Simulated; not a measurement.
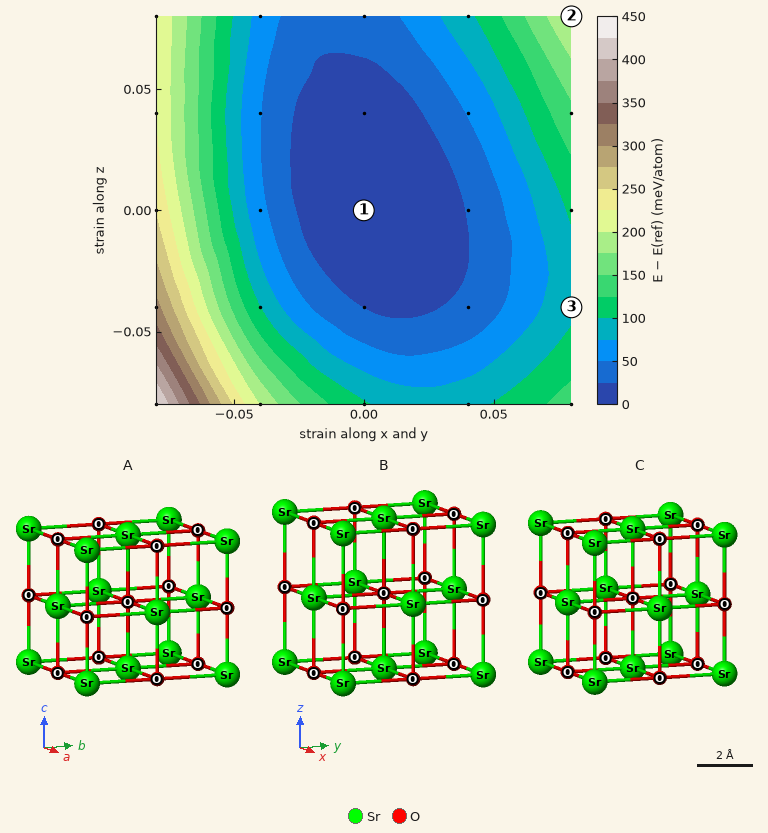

Solid SrO (Fm-3m): the cell is strained equally along x and y and separately along z, with the atoms kept at their fractional coordinates. x, y and z are the Cartesian axes of the input. The map is interpolated between the computed points (dots). The frames are shuffled; each belongs to one numbered point. A ball-and-stick model of the conventional cell (4 times the calculation's cell), seen slightly off an axis. Lengths and directions refer to the drawn axes.

Method: DFT r2SCAN, scalar-relativistic, plane waves, PAW. Set-up: plane-wave cutoff 500 eV; k-point mesh 8 × 8 × 8; occupations gaussian; smearing width 0.05 eV; no spin polarisation. Energies (free energies at the smearing named) are counted from the cell as listed in its source, which wasn't relaxed.

Which frame belongs to which numbered point?

Point 1 is frame C, at (0.000, 0.000) and 0 meV/atom; 2 is frame B, at (0.080, 0.080) and 201 meV/atom; 3 is frame A, at (0.080, −0.040) and 94 meV/atom. In pairs of (strain along x and y; strain along z): the lowest computed point lies at (0.000, 0.000) (0 meV/atom), the highest at (−0.080, −0.080) (427 meV/atom). The valley is tilted: raising the in-plane strain is made harder by raising the strain along z. Over the ranges scanned the energy rises more along the first axis, the in-plane strain. The pressure runs from −12.6 GPa at (0.080, 0.080) to 44.0 GPa at (−0.080, −0.080).

Cost: 25 of the runs behind this (r2SCAN single point; inputs of 2 atoms) needed 1.6 to 5.2 s of wall time each (median 3.4 s), on one thread of Arm Neoverse V2. Launch command: `dft run input.yaml --threads 1 --pin off --max-ram 2560MiB --backend cpu --events-out ev --progress --plain --runs-dir out`. The hosts were shared with other jobs. The program was a development build.
